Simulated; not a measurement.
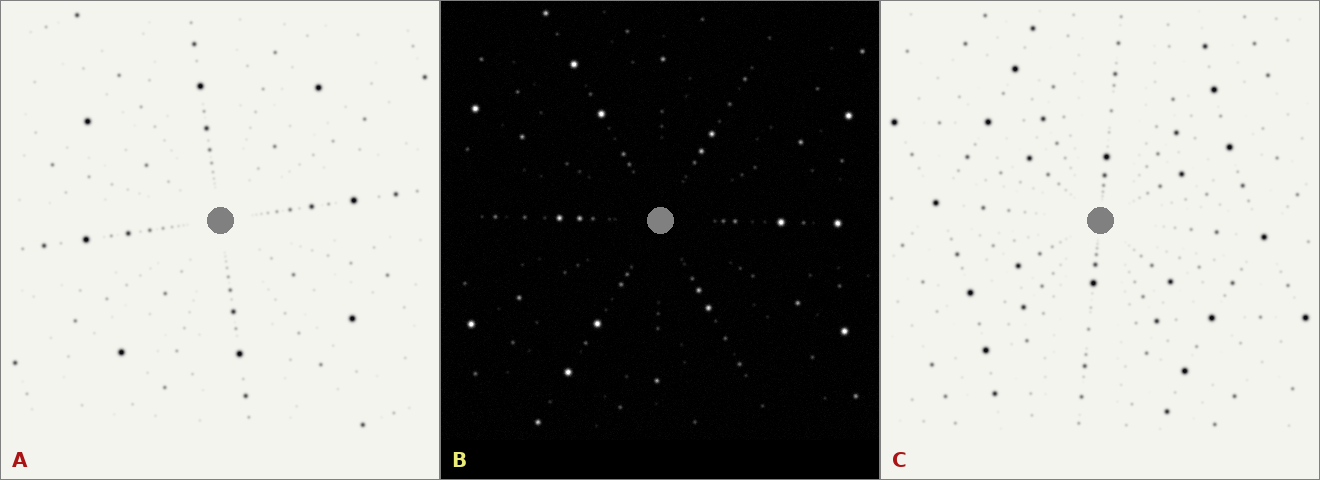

Simulated back-reflection Laue patterns (white X-rays, 0.45 to 2.2 Å, flat plate covering ±45° about the beam, kinematic intensities, seen from the source). Crystal: Si, space group Fd-3m (No. 227), a = 5.435 Å. Structure: the geometry relaxed with DFT, PBEsol, plane waves (420 eV) with PAW, scalar-relativistic.

Question: The directions [001], [110], [111] point towards the source, in some order. Which is which?

Answer: A: [001], symmetry 4mm (a fourfold axis with mirror lines). B: [111], symmetry 3m (a threefold axis with three mirror lines). C: [110], symmetry 2mm (a twofold axis with two mirror lines). The Laue class is m-3m.

Timing: the PBEsol relaxation behind this (2 atoms in its input) took 2.2 s of wall time on one thread (processor not recorded). The program was a development build.
